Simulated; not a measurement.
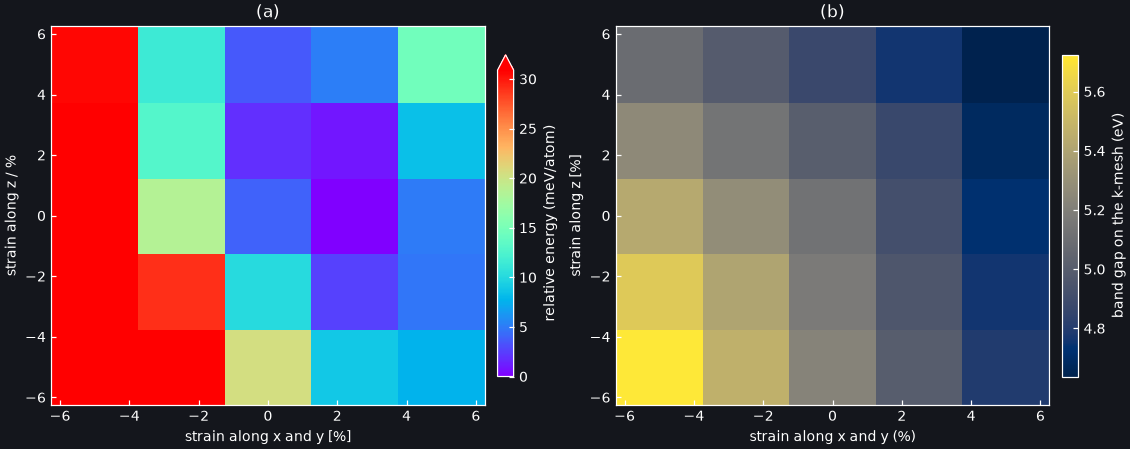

KNaCl2 (R-3m, No. 166; 4 atoms in the cell). The cell is strained homogeneously, by one strain along x and y and another along z, with fractional coordinates fixed (x along [1 0 0], z along [0 0 1] of the conventional cell). First axis: strain along x and y. Second axis: strain along z. Grid: 5 × 5 points. Points are written as (first, second). All energies are given in meV/atom relative to the lowest grid point. The reference cell is the one listed in the database, not relaxed at this level. All numbers below come from DFT PBE, scalar-relativistic, plane waves, PAW. Settings: cutoff 420 eV, k-mesh 6×6×6, gaussian smearing 0.05 eV, no spin polarisation.

Panel (a) is the energy and panel (b) the computed band gap on the k-mesh on the same grid.

The picture shows one coloured cell a grid point, one colour for all values above the top of the scale.

Q: How does the band gap on the k-mesh vary over the map, and what is it at the lowest grid point?

A: It runs from 4.64 eV at (5.0 %, 5.0 %) to 5.72 eV at (−5.0 %, −5.0 %). At the lowest grid point, (2.5 %, 0.0 %), it is 4.92 eV.
